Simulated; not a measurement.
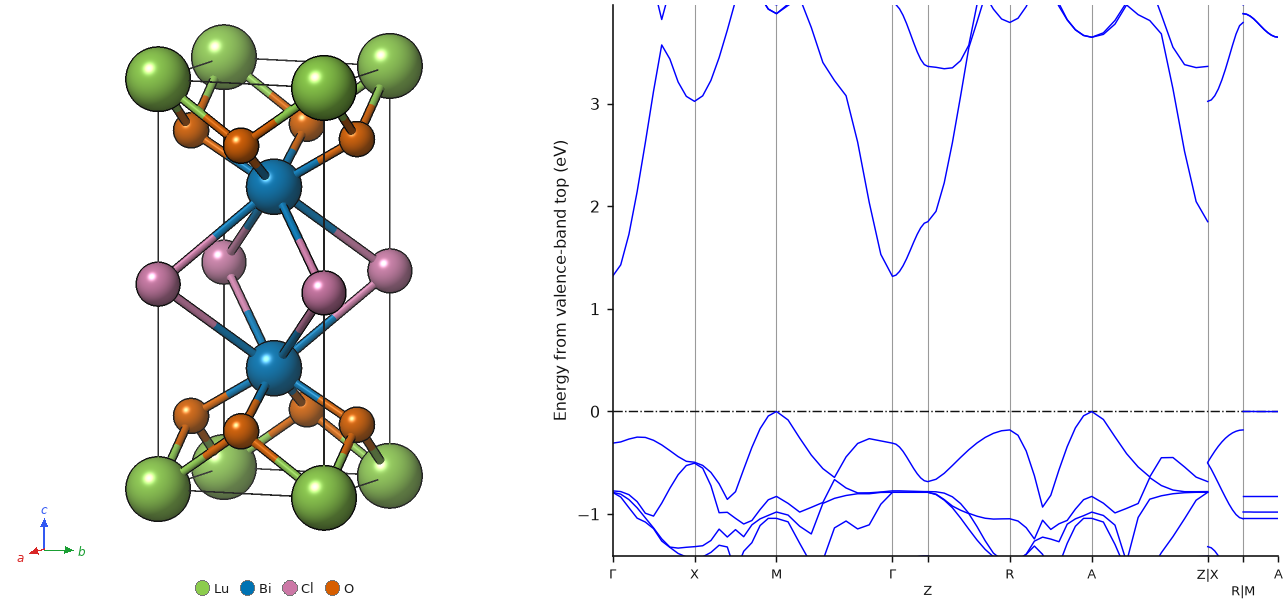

Band structure, beside the structure. Energies are counted from the top of the valence band.

System: LuBi2O4Cl, space group P4/mmm, 8 atoms in the cell, relaxed with r2SCAN+rVV10; a = 3.817 Å, c = 8.844 Å (tetragonal axes).

Method: PBE, built-in PAW set, no spin polarisation, no spin-orbit coupling, 6×6×4 k mesh, 420 eV cutoff, Fermi-Dirac smearing of 0.02 eV.

> What does the band structure say about the gap?

A semiconductor. The gap along this path is 1.32 eV and indirect, from the valence-band top at M to the conduction-band bottom at Γ; the smallest direct gap is 1.63 eV, at Γ.

> How many bands meet at the valence-band top?

The top valence level at M is a single band, not degenerate (spin aside).

Spin-orbit coupling is left out, which matters for Bi and Lu. Semilocal functionals put the filled 4f levels of Lu too high. The cell is at 5 GPa in this functional.

Run time: the PBE band structure behind this (8 atoms in its input) took 3.9 s (wall time) on 4 threads of Intel Xeon 6975P-C (Granite Rapids), with a peak memory of 0.66 GiB. The host was shared, and the program was a development build.
